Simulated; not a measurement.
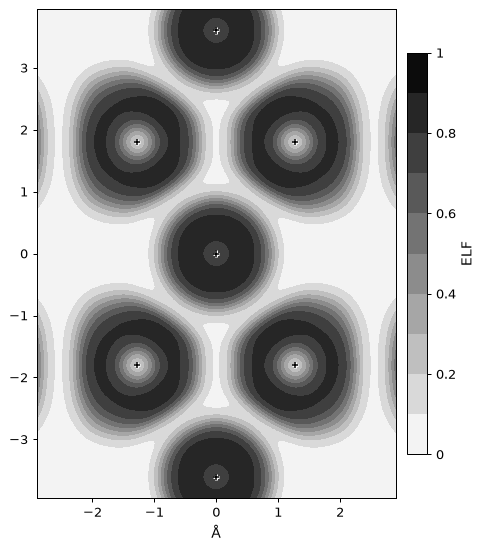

The electron localisation function on a plane through atoms (crosses mark nuclei in the plane).

Level of theory: DFT PBE, scalar-relativistic, plane waves, PAW.

Candidates:
A. Nb12HCN12Cl3 (slab), a = 6.25 Å, b = 6.25 Å, c = 26.81 Å, α = 90.00°, β = 90.00°, γ = 120.00°. Relaxed with some atoms held in place (force components of up to 1.5 eV/Å remain on those).
B. NaAl8Ga8P16 (cell charge +1, with a compensating background) (cell with a defect), a = 9.54 Å, b = 9.54 Å, c = 9.54 Å, α = 109.43°, β = 109.43°, γ = 109.55°. 
C. HfO2, a = 5.10 Å, b = 5.10 Å, c = 5.10 Å, α = 90.00°, β = 90.00°, γ = 90.00°. Space group Fm-3m.

**Which system is this?**

Candidate C: HfO2 on the (110) plane of the conventional cell, which holds Hf and O. Hf–O (2.21 Å): the ELF peaks at about 0.85 in the valence shell of O, 0.6 Å from its nucleus, and drops to about 0.15 between the two atoms: no shared electron pair shows on this line.

Wall time of the runs: PBE cell relaxation (3 atoms), 1.2 s; PBE relaxation (2 runs, 29 to 33 atoms), 30 s to 11 min each. They ran on 4 threads of various AMD EPYC and Intel Xeon processors. This isn't a like-for-like benchmark. The hosts were shared with other jobs. The program was a development build.
